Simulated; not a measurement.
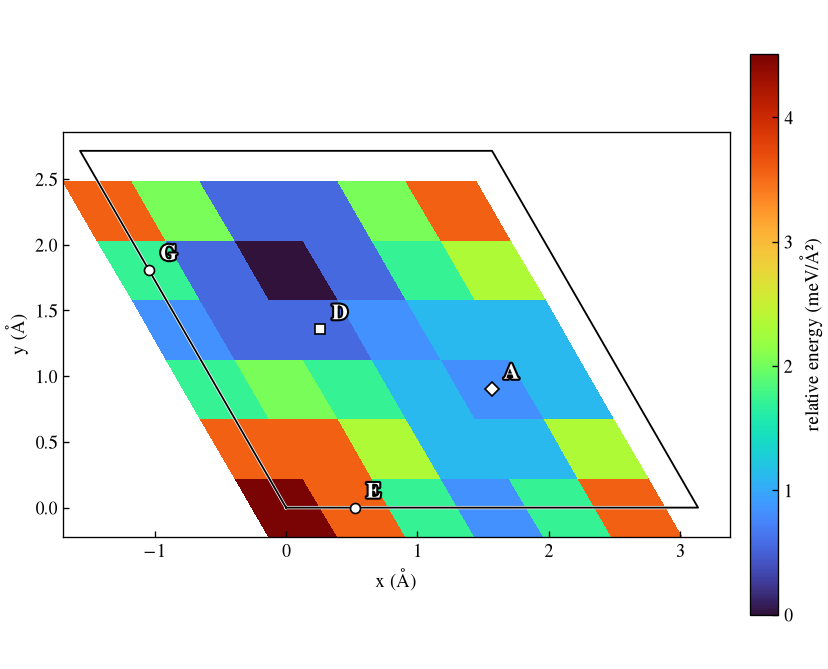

A bilayer of two MoS₂ sheets (1T type) (6 atoms in the cell). The upper layer of a bilayer is slid over the lower one; relaxed at each slide: nothing; the origin of the map has S4 above S3; the distance between the facing planes is held at 3.44 Å. Places are given modulo a cell vector. The map is drawn in real space over the plane of the slide. The grid has 6 × 6 points; 10 points were computed and 26 follow by symmetry. Energies: meV/Å², counted from the lowest grid point. At a held distance the lowest stacking need not be the one that binds best once the distance relaxes. Theory: DFT PBE+D3(BJ), scalar-relativistic, plane waves, PAW. Settings: cutoff 420 eV, k-mesh 12×12×1, gaussian smearing 0.1 eV, no spin polarisation.

The picture shows one coloured cell a grid point, the outline of one cell of the plane, lettered points.

Question: What kind of point is each of A, G: minimum, saddle, maximum or slope?

Answer: A: minimum; G: on a slope. (In these two coordinates alone; a stationary point may lie a little off the grid point.)

Question: Rank the lettered points by energy, lowest first.

Answer: D (0.56 meV/Å²), A (0.82 meV/Å²), G (1.73 meV/Å²), E (3.56 meV/Å²).

PAW datasets: the set soft_1.

Time and hardware: a run of the calculation behind this (6 atoms in its input) took 84 s of wall time on 2 threads of Intel Xeon Platinum 8488C (Sapphire Rapids). The command was `dft run input.yaml --threads 2 --pin off --max-ram 6144MiB --backend cpu --events-out ev --progress --plain --runs-dir out`. The host was shared with other jobs. The program was a development build.
